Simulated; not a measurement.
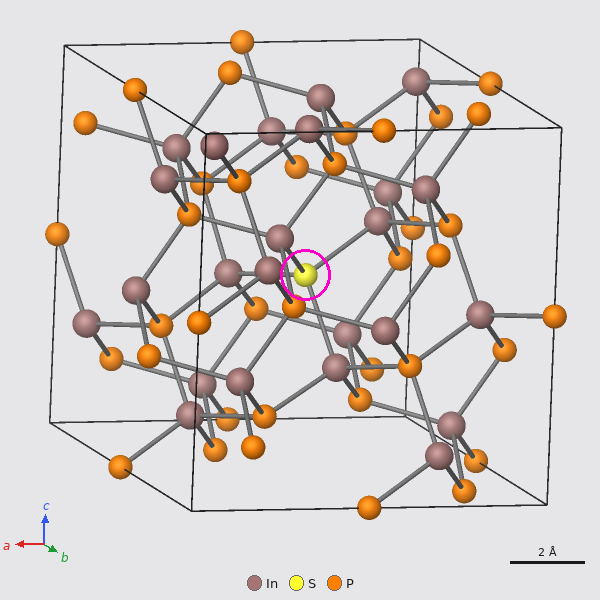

Crystal structure, ball-and-stick style, seen from a general direction. The lines enclose the supercell; boundary atoms appear with their images. The host is InP, in a cell of 48 sites, and the cell carries a charge of +1. A ring marks the defect's site.

Identify the point defect.

Answer. Sulfur on a phosphorus site (a substitutional impurity). It is bonded to four In in a tetrahedral arrangement at about 2.7 Å.

The atoms were relaxed in the host's cell with DFT PBE, scalar-relativistic, plane waves, PAW.

The PBE relaxation behind this (48 atoms in its input) needed 1.9 min of wall time on 4 threads (processor not recorded). The program was a development build.
